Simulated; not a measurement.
# Geometry relaxation of Ta₂O₅ (part 2 of 2)

The same run, continued: Ta₂O₅ (7 atoms in the cell); DFT PBEsol, scalar-relativistic, plane waves, PAW, no spin polarisation; cutoff 420 eV, 8×8×8 k-mesh, Gaussian smearing of 0.02 eV. The structure derives from a Materials Project entry.

Geometry of the input (Å; fractional positions):
```
-2.6517  2.6517  4.7935
2.6517  -2.6517  4.7935
2.6517  2.6517  -4.7935
Ta 0.1981  0.1981  -0.0000
Ta 0.8019  0.8019  -0.0000
O  0.0000  0.0000  0.0000
O  0.5000  -0.0000  0.0000
O  -0.0000  0.5000  -0.0000
O  0.0000  0.0000  0.5000
O  0.5000  0.5000  0.5000
```

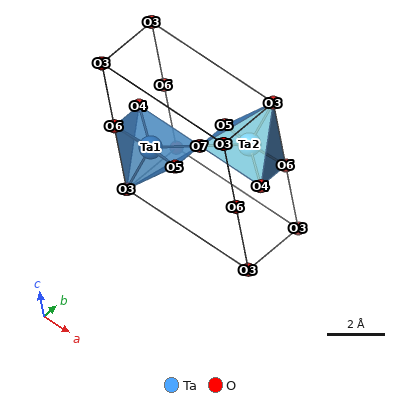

Figure 1. The geometry at step 3 of the log (polyhedral view of the reduced cell, seen slightly off an axis; polyhedra are completed across the faces of the cell; atoms are numbered from 1 in the order of the input).

Log, continued:
```
relax step   5: F+E_penalty+E_count = -22423.54323752 eV  Δ(F+E_penalty+E_count) = -4.477e-6 eV  max|allowed force component| = 2.214e-4 eV/Å  Δτ_max = 0.0002 Å  P = -0.000 GPa  Ω = 131.688 Å³  energy of the carried Pulay correction = +9.543e-3 eV  (5 SCF iters, dr2 threshold 2.05e-9 eV, accepted)
Initial wavefunctions: pseudopotential atomic-orbital guess (no wavefunctions were taken with the density)
iter 1 solved again at ethr=4.89e-8 eV; its pass at ethr=3.10e-3 eV (dr2=2.74e-5 eV) is discarded
SCF iter   1: F=—  HF=-22423.534606 eV  |F-HF|=—  |Δ(HF+E_count)|=         —  Δρ=1.74e-4  dr2=5.78e-6  ethr=4.89e-8  ⟨swp⟩=3.3  Hψ=14385  notcnv=0
SCF iter   2: F=—  HF=-22423.534628 eV  |F-HF|=—  |Δ(HF+E_count)|=   2.20e-5  Δρ=8.42e-5  dr2=1.94e-6  ethr=1.03e-8  ⟨swp⟩=2.0  Hψ=3245  notcnv=0
SCF iter   3: F=—  HF=-22423.534793 eV  |F-HF|=—  |Δ(HF+E_count)|=   1.65e-4  Δρ=3.73e-5  dr2=2.41e-7  ethr=3.47e-9  ⟨swp⟩=2.3  Hψ=2873  notcnv=0
SCF iter   4: F=—  HF=-22423.534793 eV  |F-HF|=—  |Δ(HF+E_count)|=   4.54e-7  Δρ=2.05e-6  dr2=2.81e-9  ethr=4.30e-10  ⟨swp⟩=2.0  Hψ=3245  notcnv=0
SCF iter   5: F=—  HF=-22423.534793 eV  |F-HF|=—  |Δ(HF+E_count)|=   1.38e-9  Δρ=5.06e-7  dr2=3.08e-10  ethr=5.02e-12  ⟨swp⟩=2.1  Hψ=3260  notcnv=0
SCF iter   6: F=—  HF=-22423.534793 eV  |F-HF|=—  |Δ(HF+E_count)|=  2.18e-11  Δρ=2.87e-7  dr2=1.17e-10  ethr=1.00e-12  ⟨swp⟩=6.9  Hψ=10117  notcnv=0
SCF iter   7: F=-22423.534793 eV  HF=-22423.534793 eV  |F-HF|=3.64e-12  |Δ(HF+E_count)|=    0.00e0  Δρ=1.10e-7  dr2=2.22e-11  ethr=1.00e-12  ⟨swp⟩=6.0  Hψ=8897  notcnv=0
SCF 6 converged in 7 iterations: F = -22423.534793 eV  dr2 = 2.22e-11
relax step   6: F+E_penalty+E_count = -22423.53479350 eV  Δ(F+E_penalty+E_count) = +8.444e-3 eV  max|allowed force component| = 3.945e-4 eV/Å  Δτ_max = 0.0000 Å  P = -0.118 GPa  Ω = 131.688 Å³  stress off target by 1.35e-1 GPa  SCF on the basis re-selected at this cell (its energy is not comparable with the rows above)  (7 SCF iters)
basis re-selected at this cell: Δ(F+E_penalty+E_count) = +8.444e-3 eV, ΔP = -0.118 GPa vs the last step (what re-selecting the basis moved, of the pressure what is left beyond the Pulay correction that the steps carried, after the strain that the cell walked since its last selection, with what the two solves' SCF thresholds leave and, on support functions, any second-order correction that the steps lacked; it is no measure of the basis error at this ecutwfc). This SCF's stress stands 1.35e-1 GPa from its target on what of the cell is left free (relax.cell.stress_tol is 5.00e-2 GPa) and its largest allowed force component is 3.95e-4 eV/Å (relax.f_tol is 5.00e-3 eV/Å): not within both, so this SCF does not close the relaxation
Crystal: 7 atoms, lattice volume = 131.598 Å³
iter 1 solved again at ethr=3.48e-8 eV; its pass at ethr=3.10e-3 eV (dr2=1.95e-5 eV) is discarded
SCF iter   1: F=—  HF=-22423.535095 eV  |F-HF|=—  |Δ(HF+E_count)|=         —  Δρ=1.16e-4  dr2=1.57e-5  ethr=3.48e-8  ⟨swp⟩=2.0  Hψ=10057  notcnv=0
preconditioner: auto → Resta (q_TF=auto, 2.366 Å⁻¹)  ε∞=4.3  [insulator: Δε(μ)=1.638 eV  Ē_g=11.297 eV  σ=0.020 eV  W_gap=1.00  n_scr=30 (ndim 8)  ℏωp=20.5 eV  f_vac=0.310  D(μ)=0.00/eV (n_scr^D=0)  ε∞_Penn≈4.3]
SCF iter   2: F=—  HF=-22423.535105 eV  |F-HF|=—  |Δ(HF+E_count)|=   9.80e-6  Δρ=4.40e-5  dr2=3.60e-6  ethr=2.81e-8  ⟨swp⟩=2.0  Hψ=3126  notcnv=0
SCF iter   3: F=—  HF=-22423.535104 eV  |F-HF|=—  |Δ(HF+E_count)|=   8.14e-7  Δρ=2.23e-5  dr2=1.07e-6  ethr=6.43e-9  ⟨swp⟩=2.5  Hψ=2943  notcnv=0
SCF iter   4: F=—  HF=-22423.535104 eV  |F-HF|=—  |Δ(HF+E_count)|=   2.22e-7  Δρ=6.32e-6  dr2=1.06e-7  ethr=1.91e-9  ⟨swp⟩=2.6  Hψ=3253  notcnv=0
SCF iter   5: F=-22423.535104 eV  HF=-22423.535104 eV  |F-HF|=6.37e-9  |Δ(HF+E_count)|=   5.44e-8  Δρ=2.85e-6  dr2=1.20e-8  ethr=8.12e-11  ⟨swp⟩=8.8  Hψ=12817  notcnv=0
SCF 7 converged in 5 iterations: F = -22423.535104 eV  dr2 = 1.20e-8
relax step   7: F+E_penalty+E_count = -22423.53510399 eV  Δ(F+E_penalty+E_count) = -3.105e-4 eV  max|allowed force component| = 3.455e-3 eV/Å  Δτ_max = 0.0003 Å  P = +0.003 GPa  Ω = 131.598 Å³  energy of the carried Pulay correction = +2.759e-4 eV  (5 SCF iters, dr2 threshold 4.55e-8 eV, accepted)
iter 1 solved again at ethr=3.28e-8 eV; its pass at ethr=3.10e-3 eV (dr2=1.84e-5 eV) is discarded
SCF iter   1: F=—  HF=-22423.534616 eV  |F-HF|=—  |Δ(HF+E_count)|=         —  Δρ=6.30e-6  dr2=1.89e-8  ethr=3.28e-8  ⟨swp⟩=3.3  Hψ=14802  notcnv=0
preconditioner: auto → Resta (q_TF=auto, 2.366 Å⁻¹)  ε∞=4.3  [insulator: Δε(μ)=1.638 eV  Ē_g=11.296 eV  σ=0.020 eV  W_gap=1.00  n_scr=30 (ndim 8)  ℏωp=20.5 eV  f_vac=0.311  D(μ)=0.00/eV (n_scr^D=0)  ε∞_Penn≈4.3]
SCF iter   2: F=—  HF=-22423.534797 eV  |F-HF|=—  |Δ(HF+E_count)|=   1.81e-4  Δρ=3.01e-6  dr2=5.87e-9  ethr=3.37e-11  ⟨swp⟩=2.7  Hψ=3938  notcnv=0
SCF iter   3: F=—  HF=-22423.534797 eV  |F-HF|=—  |Δ(HF+E_count)|=   5.59e-9  Δρ=1.55e-6  dr2=2.13e-9  ethr=1.05e-11  ⟨swp⟩=2.0  Hψ=2964  notcnv=0
SCF iter   4: F=—  HF=-22423.534797 eV  |F-HF|=—  |Δ(HF+E_count)|=   4.59e-9  Δρ=3.29e-7  dr2=2.80e-10  ethr=3.80e-12  ⟨swp⟩=2.0  Hψ=2821  notcnv=0
SCF iter   5: F=-22423.534797 eV  HF=-22423.534797 eV  |F-HF|=1.46e-11  |Δ(HF+E_count)|=  5.75e-10  Δρ=1.96e-7  dr2=5.48e-11  ethr=1.00e-12  ⟨swp⟩=6.8  Hψ=9659  notcnv=0
SCF 8 converged in 5 iterations: F = -22423.534797 eV  dr2 = 5.48e-11
relax step   8: F+E_penalty+E_count = -22423.53479662 eV  Δ(F+E_penalty+E_count) = +3.074e-4 eV  max|allowed force component| = 3.382e-3 eV/Å  Δτ_max = 0.0000 Å  P = +0.001 GPa  Ω = 131.598 Å³  stress off target by 5.75e-3 GPa  SCF on the basis re-selected at this cell (its energy is not comparable with the rows above)  (5 SCF iters)
basis re-selected at this cell: Δ(F+E_penalty+E_count) = +3.074e-4 eV, ΔP = -0.002 GPa vs the last step (what re-selecting the basis moved, of the pressure what is left beyond the Pulay correction that the steps carried, after the strain that the cell walked since its last selection, with what the two solves' SCF thresholds leave and, on support functions, any second-order correction that the steps lacked; it is no measure of the basis error at this ecutwfc). This SCF's stress stands 5.75e-3 GPa from its target on what of the cell is left free (relax.cell.stress_tol is 5.00e-2 GPa) and its largest allowed force component is 3.38e-3 eV/Å (relax.f_tol is 5.00e-3 eV/Å): within both
SCF converged after 5 iterations
Free energy (F): -22423.534797 eV
Harris-Foulkes:  -22423.534797 eV  (|F-HF|=1.46e-11)
Internal energy: -22423.534797 eV  (E = F + TS)
E sigma→0 (E₀):  -22423.534797 eV
Fermi energy:    5.132503 eV
--- Per-component energies (eV) ---
  E_band       = -735.289960
  E_kinetic    = 1596.756906
  E_local      = -5733.740699  (includes V_loc(G=0)·N_el)
  E_nonlocal   = 277.677710
  E_hartree    = 2200.990578
  E_xc         = -792.321233
  E_vxc        = -866.877105  (∫ρ·V_xc dr)
  E_paw        = -17308.707838  (= ΣΔE_a)
  E_vpaw       = -411.100122  (= ΣTr[D̂ρ^β])
  E_aug_tail   = 0.012522  (compensation charges beyond the density's cutoff)
  E_ewald      = -2664.806477
  E_core_change = 0.603732  (= ΣΔE_core)
  E_smearing   = -0.000000  (= −TS)
  E_closure    = 0.000000  (closes the sum)
  Σ components = -22423.534797   (vs F -22423.534797, Δ=0.00e0)
--- Forces (eV/Å), atoms counted from 1 ---
  atom   1  Ta     0.00000000    -0.00000000     0.00338200
  atom   2  Ta     0.00000000     0.00000000    -0.00338200
  atom   3  O     -0.00000000     0.00000000    -0.00000000
  atom   4  O      0.00000000    -0.00000000    -0.00000000
  atom   5  O      0.00000000    -0.00000000     0.00000000
  atom   6  O     -0.00000000     0.00000000     0.00000000
  atom   7  O      0.00000000     0.00000000     0.00000000
  max |Σ_I F_I| component: 3.47e-18 eV/Å
--- Stress (GPa, compression-positive) ---
       -0.002077      -0.000000       0.000000
       -0.000000      -0.002077       0.000000
        0.000000       0.000000       0.005754
  P = ⅓ Tr σ = 0.0005 GPa (0.005 kbar)
--- Band table (eV; the first three rows and the last of 59) ---
  k-point 0: bands = ["-63.9436", "-63.9418", "-30.8255", "-30.7176", "-30.5996", "-30.5996", "-30.4857", "-30.4857", "-14.2906", "-13.6304", "-13.1486", "-12.1863", "-12.1863", "-2.0844", "-1.9517", "-1.8876", "-1.1540", "-0.9924", "-0.9924", "1.0531", "1.1068", "1.1068", "2.3071", "2.3071", "2.8336", "3.1367", "3.1367", "4.3132", "5.9514", "6.2794", "6.2794", "6.9486", "8.5699", "10.4747", "10.5398"]
  k-point 1: bands = ["-63.9435", "-63.9419", "-30.8253", "-30.7193", "-30.6007", "-30.5806", "-30.5038", "-30.4849", "-14.2582", "-13.5690", "-13.0778", "-12.4003", "-12.1937", "-2.0126", "-1.9427", "-1.5079", "-0.9936", "-0.9665", "-0.9205", "0.8232", "1.0084", "1.1022", "1.9989", "2.2982", "2.5949", "2.7533", "2.9417", "4.1398", "6.2937", "6.4960", "6.7800", "7.1173", "8.8050", "10.1939", "10.5115"]
  k-point 2: bands = ["-63.9432", "-63.9421", "-30.8245", "-30.7214", "-30.6031", "-30.5476", "-30.5366", "-30.4829", "-14.2066", "-13.4629", "-12.8703", "-12.8117", "-12.2113", "-2.0037", "-1.9245", "-0.9929", "-0.8953", "-0.4755", "-0.4269", "0.0109", "0.9601", "1.0858", "1.6697", "2.0933", "2.2344", "2.2927", "2.6113", "3.6064", "6.3160", "7.4902", "7.5753", "7.8631", "9.0676", "9.6363", "9.9764"]
  k-point 58: bands = ["-63.9431", "-63.9423", "-30.8174", "-30.7263", "-30.6038", "-30.6038", "-30.4816", "-30.4816", "-14.1092", "-13.8177", "-13.1465", "-12.1893", "-12.1893", "-2.0957", "-1.9162", "-1.8516", "-1.1808", "-0.1402", "-0.1402", "0.0509", "0.0509", "0.5859", "2.0362", "2.0362", "2.7906", "3.0794", "3.0794", "4.3124", "6.0702", "8.1467", "8.1467", "9.1706", "9.4300", "9.4519", "9.4519"]
--- Relaxed structure (6 steps of the walk, 6 accepted, 2 SCFs on fresh bases) ---
  F+E_penalty+E_count = -22423.53479662 eV   max|allowed force component| = 3.382e-3 eV/Å   (the final SCF, on the basis selected at the relaxed cell)
  cell:  # Å, volume = 131.5984 Å³
    - [-2.6203667671992865, 2.6203667671992865, 4.791443411239128]
    - [2.6203667671992865, -2.6203667671992865, 4.791443411239128]
    - [2.6203667671992865, 2.6203667671992865, -4.791443411239128]
  atoms:
    - { symbol: Ta, position: [0.19663817455025842, 0.19663817455025842, 4.196045566544066e-34] }
    - { symbol: Ta, position: [0.8033618254497414, 0.8033618254497414, 4.10398370322354e-34] }
    - { symbol: O, position: [-2.746478237720045e-20, -2.746478237719753e-20, 2.277984251518488e-33] }
    - { symbol: O, position: [0.5, -2.7755575615628914e-17, 0.0] }
    - { symbol: O, position: [-2.7755575615628914e-17, 0.5, 0.0] }
    - { symbol: O, position: [2.7755575615628914e-17, 2.7755575615628914e-17, 0.5] }
    - { symbol: O, position: [0.5, 0.5, 0.5] }
```

Trajectory as extended XYZ (Å, eV, eV/Å), 8 frames, from step=1 to step=8:
```
7
Lattice="-2.6517 2.6517 4.7935 2.6517 -2.6517 4.7935 2.6517 2.6517 -4.7935" Properties=species:S:1:pos:R:3:forces:R:3 step=1 energy=-22423.48512 pressure_GPa=-4.13
Ta    0.0000    0.0000    1.8991    0.0000   0.0000  -0.1173
Ta    0.0000    0.0000    7.6880    0.0000   0.0000   0.1173
O     0.0000    0.0000    0.0000    0.0000   0.0000   0.0000
O    -1.3259    1.3259    2.3968    0.0000   0.0000   0.0000
O     1.3259   -1.3259    2.3968    0.0000   0.0000   0.0000
O     1.3259    1.3259   -2.3968    0.0000   0.0000   0.0000
O     1.3259    1.3259    2.3968    0.0000   0.0000   0.0000
7
Lattice="-2.6217 2.6217 4.7733 2.6217 -2.6217 4.7733 2.6217 2.6217 -4.7733" Properties=species:S:1:pos:R:3:forces:R:3 step=2 energy=-22423.54366 pressure_GPa=0.46
Ta    0.0000    0.0000    1.8823    0.0000   0.0000  -0.0525
Ta    0.0000    0.0000    7.6643    0.0000   0.0000   0.0525
O     0.0000    0.0000    0.0000    0.0000   0.0000   0.0000
O    -1.3108    1.3108    2.3866    0.0000   0.0000   0.0000
O     1.3108   -1.3108    2.3866    0.0000   0.0000   0.0000
O     1.3108    1.3108   -2.3866    0.0000   0.0000   0.0000
O     1.3108    1.3108    2.3866    0.0000   0.0000   0.0000
7
Lattice="-2.6220 2.6220 4.7877 2.6220 -2.6220 4.7877 2.6220 2.6220 -4.7877" Properties=species:S:1:pos:R:3:forces:R:3 step=3 energy=-22423.54327 pressure_GPa=-0.01
Ta    0.0000    0.0000    1.8839    0.0000   0.0000   0.0228
Ta    0.0000    0.0000    7.6914    0.0000   0.0000  -0.0228
O     0.0000    0.0000    0.0000    0.0000   0.0000   0.0000
O    -1.3110    1.3110    2.3938    0.0000   0.0000   0.0000
O     1.3110   -1.3110    2.3938    0.0000   0.0000   0.0000
O     1.3110    1.3110   -2.3938    0.0000   0.0000   0.0000
O     1.3110    1.3110    2.3938    0.0000   0.0000   0.0000
7
Lattice="-2.6214 2.6214 4.7909 2.6214 -2.6214 4.7909 2.6214 2.6214 -4.7909" Properties=species:S:1:pos:R:3:forces:R:3 step=4 energy=-22423.54323 pressure_GPa=-0.01
Ta    0.0000    0.0000    1.8846    0.0000   0.0000   0.0057
Ta    0.0000    0.0000    7.6972    0.0000   0.0000  -0.0057
O     0.0000    0.0000    0.0000    0.0000   0.0000   0.0000
O    -1.3107    1.3107    2.3955    0.0000   0.0000   0.0000
O     1.3107   -1.3107    2.3955    0.0000   0.0000   0.0000
O     1.3107    1.3107   -2.3955    0.0000   0.0000   0.0000
O     1.3107    1.3107    2.3955    0.0000   0.0000   0.0000
7
Lattice="-2.6212 2.6212 4.7918 2.6212 -2.6212 4.7918 2.6212 2.6212 -4.7918" Properties=species:S:1:pos:R:3:forces:R:3 step=5 energy=-22423.54324 pressure_GPa=-0.00
Ta    0.0000    0.0000    1.8848    0.0000   0.0000   0.0002
Ta    0.0000    0.0000    7.6988    0.0000   0.0000  -0.0002
O     0.0000    0.0000    0.0000    0.0000   0.0000   0.0000
O    -1.3106    1.3106    2.3959    0.0000   0.0000   0.0000
O     1.3106   -1.3106    2.3959    0.0000   0.0000   0.0000
O     1.3106    1.3106   -2.3959    0.0000   0.0000   0.0000
O     1.3106    1.3106    2.3959    0.0000   0.0000   0.0000
7
Lattice="-2.6212 2.6212 4.7918 2.6212 -2.6212 4.7918 2.6212 2.6212 -4.7918" Properties=species:S:1:pos:R:3:forces:R:3 step=6 energy=-22423.53479 pressure_GPa=-0.12
Ta    0.0000    0.0000    1.8848    0.0000   0.0000   0.0004
Ta    0.0000    0.0000    7.6988    0.0000   0.0000  -0.0004
O     0.0000    0.0000    0.0000    0.0000   0.0000   0.0000
O    -1.3106    1.3106    2.3959    0.0000   0.0000   0.0000
O     1.3106   -1.3106    2.3959    0.0000   0.0000   0.0000
O     1.3106    1.3106   -2.3959    0.0000   0.0000   0.0000
O     1.3106    1.3106    2.3959    0.0000   0.0000   0.0000
7
Lattice="-2.6204 2.6204 4.7914 2.6204 -2.6204 4.7914 2.6204 2.6204 -4.7914" Properties=species:S:1:pos:R:3:forces:R:3 step=7 energy=-22423.53510 pressure_GPa=0.00
Ta    0.0000    0.0000    1.8844    0.0000   0.0000   0.0035
Ta    0.0000    0.0000    7.6985    0.0000   0.0000  -0.0035
O     0.0000    0.0000    0.0000    0.0000   0.0000   0.0000
O    -1.3102    1.3102    2.3957    0.0000   0.0000   0.0000
O     1.3102   -1.3102    2.3957    0.0000   0.0000   0.0000
O     1.3102    1.3102   -2.3957    0.0000   0.0000   0.0000
O     1.3102    1.3102    2.3957    0.0000   0.0000   0.0000
7
Lattice="-2.6204 2.6204 4.7914 2.6204 -2.6204 4.7914 2.6204 2.6204 -4.7914" Properties=species:S:1:pos:R:3:forces:R:3 step=8 energy=-22423.53480 pressure_GPa=0.00
Ta    0.0000    0.0000    1.8844    0.0000   0.0000   0.0034
Ta    0.0000    0.0000    7.6985    0.0000   0.0000  -0.0034
O     0.0000    0.0000    0.0000    0.0000   0.0000   0.0000
O    -1.3102    1.3102    2.3957    0.0000   0.0000   0.0000
O     1.3102   -1.3102    2.3957    0.0000   0.0000   0.0000
O     1.3102    1.3102   -2.3957    0.0000   0.0000   0.0000
O     1.3102    1.3102    2.3957    0.0000   0.0000   0.0000
```

Key numbers:

- outcome: converged
- space group (tolerance 0.01 Å): I4/mmm (139)
- electrons treated: 56
- free energy: −22423.5348 eV
- Fermi energy: 5.133 eV
- gap on the k-point mesh: 1.64 eV
- pressure: 0.00 GPa
- final volume: 131.60 Å³
- largest force (length of the vector) at the end: 0.003 eV/Å
- final cell: a = 6.057 Å, b = 6.057 Å, c = 6.057 Å, α = 128.73°, β = 128.73°, γ = 75.44°
- hardware: 2 threads of AMD EPYC (Zen 5), 32 GiB of memory available, shared host
- wall time: 22 s (CPU time 42 s)
- peak memory: 0.64 GiB

Notes:

Spin–orbit coupling is left out, which matters for Ta.
